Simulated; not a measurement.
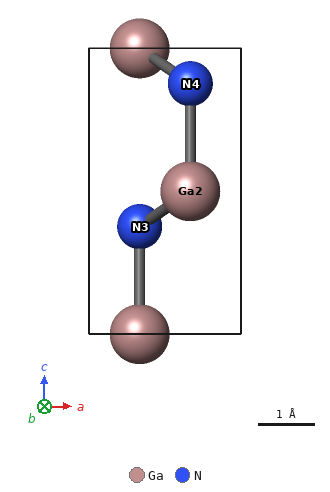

*The structure as given in the input (ball-and-stick view of the cell of the calculation, along the b axis; atoms are numbered from 1 in the order of the input). An atom can appear more than once, as a periodic image.*

Near neighbours in the periodic cell (some may lie outside the picture): Ga has 4 N at 1.93 Å; N has 4 Ga at 1.93 Å.

## GaN: geometry relaxation

The run: geometry relaxation of GaN (4 atoms in the cell). Method and program: DFT revPBE + D3(BJ), scalar-relativistic, plane waves, PAW, no spin polarisation.

The structure derives from an entry of the Crystallography Open Database. It belongs to a series of runs on one base structure; here: volume × 0.96. Figures and captions count atoms from 1; the log counts them from 0 in places.

## The program's output
```
Engine: dft, aarch64-unknown-linux-gnu
Pseudopotentials: kind: paw
Pseudopotential: Ga, paw, valence charge 13, recommended cutoff 420 eV (normal), Ga.paw
Pseudopotential: N, paw, valence charge 5, recommended cutoff 420 eV (normal), N.paw
Functional definition: revPBE
  parameter kappa = 1.245
  parameter beta = 0.06672455060314922
  exchange = pbe_x(kappa = kappa, mu = beta*pi^2/3)
  correlation = pbe_c(beta = beta)
Crystal: 4 atoms, lattice volume = 44.091 Å³
Basis set: ecut = 420 eV, 845 PW (Γ), exchange–correlation on 48×48×72 points (8 copies of the dense FFT grid, shifted against one another)
Bands: 22, of which v1, the nominal top of the filled ones, is band 18 counted from 1 (17 counted from 0)
Symmetry: 12 space group operations
Space group: P63mc (ITA 186), of the structure as read, at distance tolerance 3.5e-5 Å
k-points: 40 of 384 (time reversal used)
Non-local potential: Ga, projectors of the file, l = 0: 2, l = 1: 2, l = 2: 3, l = 3: 1
Non-local potential: N, projectors of the file, l = 0: 2, l = 1: 2, l = 2: 1
PAW form: soft (Blöchl's): semilocal exchange-correlation on the pseudo side does not see the compensation charge
PAW frozen core: Ga, regenerated for the run's functional, and the local potential with it (the file was generated under x = pbe(κ = 0.804, μ = 0.2195149727645171), c = pbe(β = 0.06672455060314922))
PAW frozen core: N, regenerated for the run's functional, and the local potential with it (the file was generated under x = pbe(κ = 0.804, μ = 0.2195149727645171), c = pbe(β = 0.06672455060314922))
PAW one-centre angular grid: Ga, 590 points (default); XC on 64 Gauss nodes
PAW one-centre angular grid: N, 110 points (default); XC on 64 Gauss nodes
Initial density: superposition of atomic densities (neutral atoms: chi_scale 0, normalization atom), corrected by the library's trained network
Initial wavefunctions: pseudopotential atomic-orbital guess
Functional: x = revpbe(κ = 1.245, μ = 0.2195149727645171), c = pbe(β = 0.06672455060314922)
SCF iter   1: F=—  HF=-8347.764053 eV  |F-HF|=—  |Δ(HF+E_count)|=         —  Δρ=2.84e-3  dr2=1.45e-3  ethr=1.77e-3  ⟨swp⟩=5.1  Hψ=3523  notcnv=0
preconditioner: auto → Resta (q_TF=auto, 2.638 Å⁻¹)  ε∞=4.9  [insulator: Δε(μ)=2.172 eV  Ē_g=16.904 eV  σ=0.050 eV  W_gap=1.00  n_scr=22 (ndim 8)  ℏωp=33.6 eV  f_vac=0.006  D(μ)=0.00/eV (n_scr^D=0)  ε∞_Penn≈4.9]
SCF iter   2: F=—  HF=-8347.764053 eV  |F-HF|=—  |Δ(HF+E_count)|=   9.69e-8  Δρ=1.18e-3  dr2=3.54e-4  ethr=4.04e-6  ⟨swp⟩=2.0  Hψ=1884  notcnv=0
SCF iter   3: F=—  HF=-8347.764110 eV  |F-HF|=—  |Δ(HF+E_count)|=   5.78e-5  Δρ=7.56e-4  dr2=1.17e-4  ethr=9.84e-7  ⟨swp⟩=2.6  Hψ=1593  notcnv=0
SCF iter   4: F=—  HF=-8347.764173 eV  |F-HF|=—  |Δ(HF+E_count)|=   6.24e-5  Δρ=1.10e-4  dr2=6.39e-6  ethr=3.26e-7  ⟨swp⟩=2.6  Hψ=1490  notcnv=0
SCF iter   5: F=—  HF=-8347.764161 eV  |F-HF|=—  |Δ(HF+E_count)|=   1.17e-5  Δρ=5.42e-5  dr2=9.89e-7  ethr=1.77e-8  ⟨swp⟩=2.0  Hψ=1248  notcnv=0
SCF iter   6: F=-8347.764163 eV  HF=-8347.764163 eV  |F-HF|=6.61e-8  |Δ(HF+E_count)|=   2.27e-6  Δρ=9.24e-6  dr2=4.24e-8  ethr=2.78e-10  ⟨swp⟩=3.6  Hψ=4044  notcnv=0
SCF 1 converged in 6 iterations: F = -8347.764163 eV  dr2 = 4.24e-8
  greatest PAW one-centre occupation: 0.995 electrons in one spin orbital (limit 2), on the Ga atom at site 1 (counted from 0), in its partial waves of l = 2
relax step   1: F+E_penalty+E_count = -8347.76416334 eV  Δ(F+E_penalty+E_count) = +0.000e0 eV  max|allowed force component| = 8.954e-3 eV/Å  Δτ_max = 0.0000 Å  P = +8.077 GPa  Ω = 44.091 Å³  fix = [volume]  reactions: volume +8.077 GPa  (6 SCF iters, dr2 threshold 1.00e-7 eV, accepted)
Initial density: handed on by an earlier stage of this run
Initial wavefunctions: pseudopotential atomic-orbital guess (no wavefunctions were taken with the density)
iter 1 solved again at ethr=1.94e-8 eV; its pass at ethr=3.10e-3 eV (dr2=6.99e-6 eV) is discarded
SCF iter   1: F=—  HF=-8347.764174 eV  |F-HF|=—  |Δ(HF+E_count)|=         —  Δρ=9.38e-6  dr2=4.25e-8  ethr=1.94e-8  ⟨swp⟩=3.0  Hψ=6158  notcnv=0
preconditioner: auto → Resta (q_TF=auto, 2.638 Å⁻¹)  ε∞=4.9  [insulator: Δε(μ)=2.168 eV  Ē_g=16.886 eV  σ=0.050 eV  W_gap=1.00  n_scr=22 (ndim 8)  ℏωp=33.6 eV  f_vac=0.008  D(μ)=0.00/eV (n_scr^D=0)  ε∞_Penn≈4.9]
SCF iter   2: F=—  HF=-8347.764163 eV  |F-HF|=—  |Δ(HF+E_count)|=   1.03e-5  Δρ=6.42e-6  dr2=2.19e-8  ethr=1.18e-10  ⟨swp⟩=2.0  Hψ=1579  notcnv=0
SCF iter   3: F=—  HF=-8347.764163 eV  |F-HF|=—  |Δ(HF+E_count)|=   4.25e-8  Δρ=2.19e-6  dr2=1.73e-9  ethr=6.09e-11  ⟨swp⟩=2.0  Hψ=1556  notcnv=0
SCF iter   4: F=-8347.764163 eV  HF=-8347.764163 eV  |F-HF|=1.87e-10  |Δ(HF+E_count)|=  2.98e-10  Δρ=9.51e-7  dr2=1.18e-10  ethr=1.00e-12  ⟨swp⟩=3.0  Hψ=3954  notcnv=0
SCF 2 converged in 4 iterations: F = -8347.764163 eV  dr2 = 1.18e-10
relax step   2: F+E_penalty+E_count = -8347.76416336 eV  Δ(F+E_penalty+E_count) = -1.456e-8 eV  max|allowed force component| = 8.964e-3 eV/Å  Δτ_max = 0.0000 Å  P = +8.077 GPa  Ω = 44.091 Å³  fix = [volume]  reactions: volume +8.077 GPa  stress off target by 6.04e-2 GPa on what of the cell is left free  SCF on the basis re-selected at this cell (its energy is not comparable with the rows above)  (4 SCF iters)
```

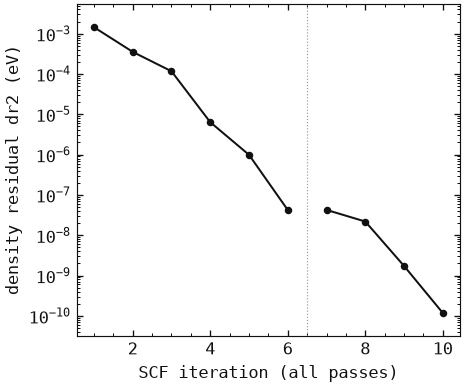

*Convergence of the self-consistent field: density residual dr2 against the SCF iteration. The dotted lines part the SCF passes of the relaxation: geometry steps, rejected trials and re-solves on a re-selected basis.*

The passes take 6 and 4 iterations.

```
basis re-selected at this cell: Δ(F+E_penalty+E_count) = -1.456e-8 eV, ΔP = -0.001 GPa vs the last step (what re-selecting the basis moved, of the pressure what is left beyond the Pulay correction that the steps carried, after the strain that the cell walked since its last selection, with what the two solves' SCF thresholds leave and, on support functions, any second-order correction that the steps lacked; it is no measure of the basis error at this ecutwfc). This SCF's stress stands 6.04e-2 GPa from its target on what of the cell is left free (relax.cell.stress_tol is 1.00e-1 GPa) and its largest allowed force component is 8.96e-3 eV/Å (relax.f_tol is 1.00e-2 eV/Å): within both
SCF converged after 4 iterations
Free energy (F): -8347.764163 eV
Harris-Foulkes:  -8347.764163 eV  (|F-HF|=1.87e-10)
Internal energy: -8347.764163 eV  (E = F + TS)
E sigma→0 (E₀):  -8347.764163 eV
Fermi energy:    11.432894 eV
--- Per-component energies (eV) ---
  E_band       = 11.117541
  E_kinetic    = 497.748778
  E_local      = -3847.868063  (includes V_loc(G=0)·N_el)
  E_nonlocal   = 947.756555
  E_hartree    = 1777.577810
  E_xc         = -259.137054
  E_vxc        = -269.791845  (∫ρ·V_xc dr)
  E_paw        = -4250.270896  (= ΣΔE_a)
  E_vpaw       = -871.883687  (= ΣTr[D̂ρ^β])
  E_aug_tail   = 0.000035  (compensation charges beyond the density's cutoff)
  E_ewald      = -3211.324313
  E_disp       = -2.040577  (pairwise vdW)
  E_core_change = -0.206438  (= ΣΔE_core)
  E_smearing   = -0.000000  (= −TS)
  E_closure    = 0.000000  (closes the sum)
  Σ components = -8347.764163   (vs F -8347.764163, Δ=0.00e0)
--- Forces (eV/Å), atoms counted from 1 ---
  atom   1  Ga     0.00000000    -0.00000000     0.00896644
  atom   2  Ga     0.00000000     0.00000000     0.00896644
  atom   3  N      0.00000000    -0.00000000    -0.00896254
  atom   4  N     -0.00000000     0.00000000    -0.00896254
  max |Σ_I F_I| component: 7.79e-6 eV/Å
--- Stress (GPa, compression-positive) ---
        8.046465      -0.000000       0.000000
       -0.000000       8.046465       0.000000
        0.000000      -0.000000       8.137103
  P = ⅓ Tr σ = 8.0767 GPa (80.767 kbar)
--- Band table (eV; the first three rows and the last of 40) ---
  k-point 0: bands = ["-5.9698", "-4.9551", "-3.1674", "-3.1516", "-3.1516", "-3.0838", "-3.0838", "-2.8699", "-2.8699", "-2.7629", "-2.7629", "-1.5365", "3.0835", "9.2740", "9.2740", "10.3055", "10.3487", "10.3487", "12.5163", "14.8832", "19.8121", "20.5083"]
  k-point 1: bands = ["-5.8849", "-4.9937", "-3.1500", "-3.1500", "-3.1462", "-3.0910", "-3.0910", "-2.8601", "-2.8601", "-2.7676", "-2.7676", "-1.8334", "3.6191", "9.3429", "9.3429", "9.5099", "10.2733", "10.2733", "13.1786", "14.9369", "19.6142", "20.5364"]
  k-point 2: bands = ["-5.6562", "-5.1257", "-3.1431", "-3.1431", "-3.1088", "-3.1088", "-3.0570", "-2.8354", "-2.8354", "-2.7823", "-2.7823", "-2.3915", "4.8853", "8.0504", "9.5330", "9.5330", "10.0705", "10.0705", "14.1843", "15.0211", "19.2035", "19.6397"]
  k-point 39: bands = ["-4.7696", "-4.7696", "-3.0352", "-3.0352", "-2.9944", "-2.9944", "-2.8552", "-2.8552", "-2.8086", "-2.8086", "-1.1481", "-1.1481", "3.9778", "3.9778", "6.2945", "6.2945", "8.7746", "8.7746", "16.6010", "16.6010", "18.2774", "18.2774"]
--- Relaxed structure (1 steps of the walk, 1 accepted, 1 SCFs on fresh bases) ---
  F+E_penalty+E_count = -8347.76416336 eV   max|allowed force component| = 8.964e-3 eV/Å   (the final SCF, on the basis selected at the relaxed cell)
  cell:  # Å, volume = 44.0906 Å³
    - [3.1499866270500814, 1.0773502306573828e-10, 0.0]
    - [-1.5749933136183418, 2.727968440552761, 0.0]
    - [0.0, 0.0, 5.1309481544]
  atoms:
    - { symbol: Ga, position: [0.33333333333333337, 0.6666666666666667, -0.0008277438] }
    - { symbol: Ga, position: [0.6666666666666666, 0.33333333333333337, 0.49917225619999994] }
    - { symbol: N, position: [0.33333333333333337, 0.6666666666666667, 0.3758277438] }
    - { symbol: N, position: [0.6666666666666666, 0.33333333333333337, 0.8758277438000001] }
```

## Trajectory as extended XYZ (Å, eV, eV/Å), 2 frames, from step=1 to step=2
```
4
Lattice="3.1500 0.0000 0.0000 -1.5750 2.7280 0.0000 0.0000 0.0000 5.1309" Properties=species:S:1:pos:R:3:forces:R:3 step=1 energy=-8347.76416 pressure_GPa=8.08
Ga    0.0000    1.8186   -0.0042    0.0000   0.0000   0.0089
Ga    1.5750    0.9093    2.5612    0.0000   0.0000   0.0089
N     0.0000    1.8186    1.9284    0.0000   0.0000  -0.0090
N     1.5750    0.9093    4.4938    0.0000   0.0000  -0.0090
4
Lattice="3.1500 0.0000 0.0000 -1.5750 2.7280 0.0000 0.0000 0.0000 5.1309" Properties=species:S:1:pos:R:3:forces:R:3 step=2 energy=-8347.76416 pressure_GPa=8.08
Ga    0.0000    1.8186   -0.0042    0.0000   0.0000   0.0090
Ga    1.5750    0.9093    2.5612    0.0000   0.0000   0.0090
N     0.0000    1.8186    1.9284    0.0000   0.0000  -0.0090
N     1.5750    0.9093    4.4938    0.0000   0.0000  -0.0090
```

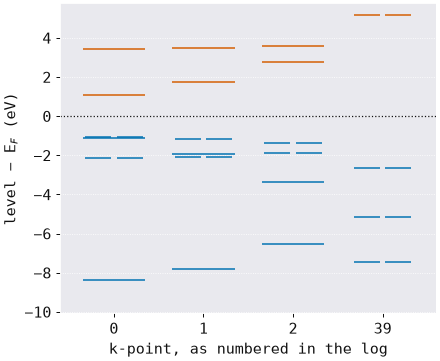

*Kohn–Sham levels near the Fermi level (dotted) at the few k-points that the log prints; levels within 0.02 eV of each other stand side by side.*

Among these points the highest filled and lowest empty levels are 2.17 eV apart, which is the gap on the mesh.

This output came from the following input.

## The input
```yaml
crystal:
  lattice:
    - [3.149986627, 1.0e-10, 0.0]
    - [-1.5749933136, 2.7279684406, 0.0]
    - [0.0, 0.0, 5.1309481544]
  atoms:
    - { symbol: Ga, position: [0.3333333333, 0.6666666667, -0.0008277438] }
    - { symbol: Ga, position: [0.6666666667, 0.3333333333, 0.4991722562] }
    - { symbol: "N", position: [0.3333333333, 0.6666666667, 0.3758277438] }
    - { symbol: "N", position: [0.6666666667, 0.3333333333, 0.8758277438] }
basis:
  ecutwfc: 420
  ecutrho_ratio: 4
kpoints:
  mp_grid: { grid: [8, 8, 6] }
hamiltonian:
  xc: revpbe
  dispersion: d3bj
scf:
  occupations: { method: gaussian, width: 0.05 }
output:
  forces: true
  stress: true
  eigenvalues: true
relax:
  f_tol: 0.01
  max_steps: 40
  cell: { stress_tol: 0.1, fix: [volume] }
```

Launched with:
```bash
dft run input.yaml --threads 4 --pin off --max-ram 8192MiB --backend cpu --events-out ev --progress --plain --runs-dir out
```

## Results in brief

- outcome: converged
- space group (tolerance 0.01 Å): P6₃mc (186)
- electrons treated: 36
- free energy: −8347.7642 eV
- dispersion energy: −2.0406 eV
- Fermi energy: 11.433 eV
- gap on the k-point mesh: 2.17 eV
- pressure: 8.08 GPa
- final volume: 44.09 Å³
- largest force (length of the vector) at the end: 0.009 eV/Å
- final cell: a = 3.150 Å, b = 3.150 Å, c = 5.131 Å, α = 90.00°, β = 90.00°, γ = 120.00°
- hardware: 4 threads of Arm Neoverse V1, 24 GiB of memory available, shared host
- wall time: 2.3 s (CPU time 8.4 s)
- peak memory: 0.39 GiB

## Notes

The cell is under a pressure of 8.1 GPa at this level, so it is not at its volume of zero pressure.
